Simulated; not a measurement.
A series of calculations on GaAs

## 1. Relaxation

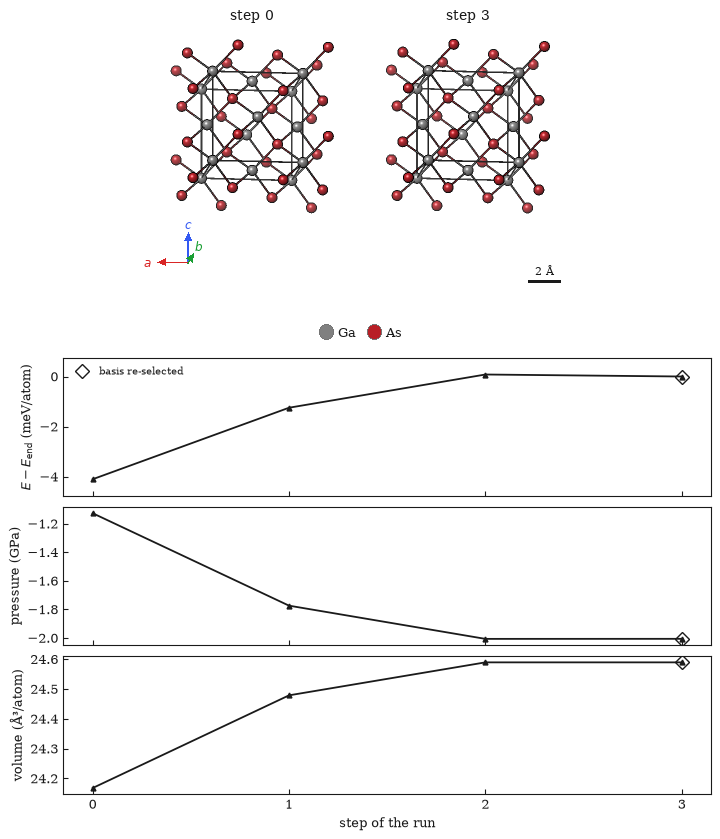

First and last geometry of a relaxation of solid GaAs (set up in F-43m), with the history of the run. Style: ball-and-stick. Shown: the conventional cell (4 times the calculation's cell), from a free direction. Lengths and directions refer to the drawn axes.

Case: relaxed at -2 GPa.

The calculation used DFT PBE, scalar-relativistic, plane waves, PAW. (plane-wave cutoff 420 eV; k-point mesh 10 × 10 × 10; occupations gaussian; smearing width 0.01 eV; target pressure -2 GPa; no spin polarisation; cell and atoms relaxed; force threshold 0.008 eV/Å; at most 50 steps)

Question: Did the run converge, and what did it change?

Answer: It converged. After 2 accepted moves (3 points after the start) the energy has risen by 4.1 meV per atom. With the target pressure of -2 GPa, the enthalpy E + pV changes by −1.2 meV per atom. All forces vanish by symmetry, so only the cell relaxes. Pressure: −1.13 GPa at the start and −2.01 GPa at the end. The SCF was repeated once at an unchanged geometry on a basis and grid sized afresh for the cell, which shifted the energy by 0.1 meV per atom at most. No atom moves by more than 0.005 Å relative to the cell. The volume changes by +1.7 %, with a = b = c 5.782 → 5.816 Å (+0.6 %). Near-neighbour distances that change, for instance: As–Ga 2.504 → 2.518 Å. The space group stays F-43m (No. 216).

```
step  E − E(0), meV/atom  pressure, GPa  volume, Å³/atom                      note
   0                0.00          -1.13           24.168                          
   1                2.86          -1.77           24.479                          
   2                4.18          -2.01           24.589                          
   3                4.10          -2.01           24.589  same geometry, new basis
```

## 2. Relaxation

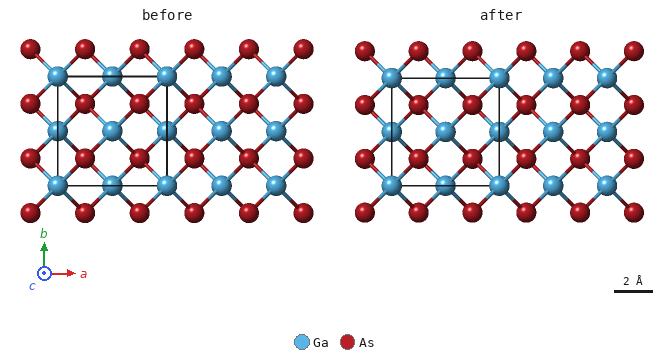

The structure of crystalline GaAs (set up in F-43m) before (left) and after (right) a relaxation, at one scale.

The picture is a ball-and-stick view of the conventional cell (4 times the calculation's cell), repeated 2 × 1 × 1 with one cell outlined, seen along the c axis. Lengths and directions refer to the drawn axes.

Method: DFT r2SCAN, scalar-relativistic, plane waves, PAW. (plane-wave cutoff 500 eV; k-point mesh 8 × 8 × 8; occupations gaussian; smearing width 0.02 eV; no spin polarisation; cell and atoms relaxed; force threshold 0.005 eV/Å; at most 80 steps)

Question: Describe what moved and what it gained.

Answer: The atoms keep their places relative to the cell (all moves are under 0.005 Å). Cell: a = b = c 5.750 → 5.666 Å (−1.5 %). Volume −4.3 %. Among the contacts that change: As–Ga 2.490 → 2.454 Å. The space group stays F-43m (No. 216). After 2 accepted moves (3 points after the start) the energy has fallen by 9.6 meV per atom. All forces vanish by symmetry, so only the cell relaxes. The pressure goes from −2.88 to 0.01 GPa. The SCF was repeated once at an unchanged geometry on a basis and grid sized afresh for the cell, which shifted the energy by 0.2 meV per atom at most. Cost: 2.8 s on 8 threads of Intel(R) Xeon(R) 6975P-C (Granite Rapids) (shared host), peak memory 0.6 GiB.

## 3. A change

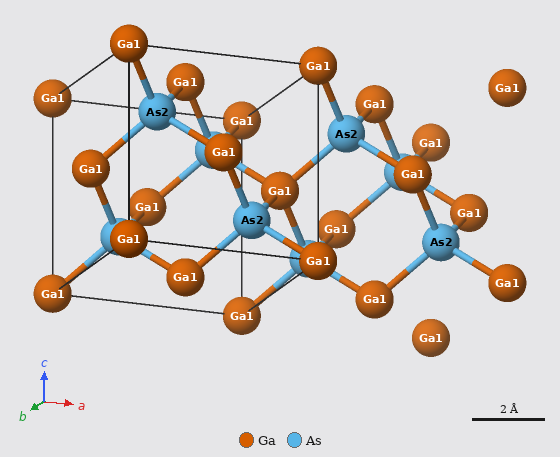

The starting point is crystalline GaAs (set up in F-43m). Style: ball-and-stick. Shown: the conventional cell (4 times the calculation's cell), repeated 2 × 1 × 1 with one cell outlined, from a free direction. Lengths and directions refer to the drawn axes.

These are results of an electronic-structure code, DFT PBE, scalar-relativistic, plane waves, PAW, not measurements. (plane-wave cutoff 420 eV; occupations gaussian; smearing width 0.01 eV; no spin polarisation) The k-mesh is chosen for each cell (10×10×10, 12×12×12).

Change: The crystal is put under a hydrostatic pressure of 20 GPa. Cell and atoms are relaxed at that pressure.

The input:
```yaml
crystal:
  lattice:
    - [0.0, 2.6844180823, 2.6844180823]
    - [2.6844180823, 0.0, 2.6844180823]
    - [2.6844180823, 2.6844180823, 0.0]
  atoms:
    - { symbol: Ga, position: [0.0, 0.0, 0.0] }
    - { symbol: As, position: [0.25, 0.25, 0.25] }
basis:
  ecutwfc: 420
kpoints:
  mp_grid: { grid: [12, 12, 12] }
hamiltonian:
  xc: pbe
scf:
  occupations: { method: gaussian, width: 0.01 }
output:
  forces: true
  stress: true
  eigenvalues: true
relax:
  adjacent_minimum: "off"
  f_tol: 0.008
  max_steps: 50
  cell: { stress_tol: 0.08, p_target: 20.0 }
```

Run as
```bash
dft run input.yaml --threads 1 --pin off --max-ram 2560MiB --backend cpu --events-out ev --progress --plain --runs-dir out
```

> What does the calculation give for the changed structure?

The volume changes by −18.5 %, with a = b = c 5.746 → 5.367 Å (−6.6 %). The atoms keep their places relative to the cell (all moves are under 0.005 Å). Among the bonded contacts that change: As–Ga 2.488 → 2.324 Å. The space group stays F-43m (No. 216). The energy rises by 226 meV per atom. (The two runs use different k-meshes.) The pressure goes from 0.0 to 20.0 GPa.

Drawn alike, the variant:

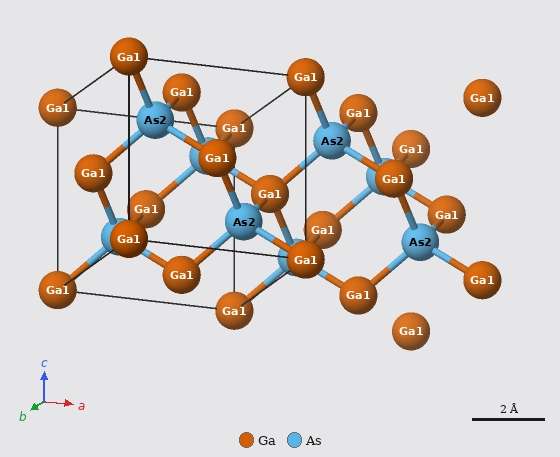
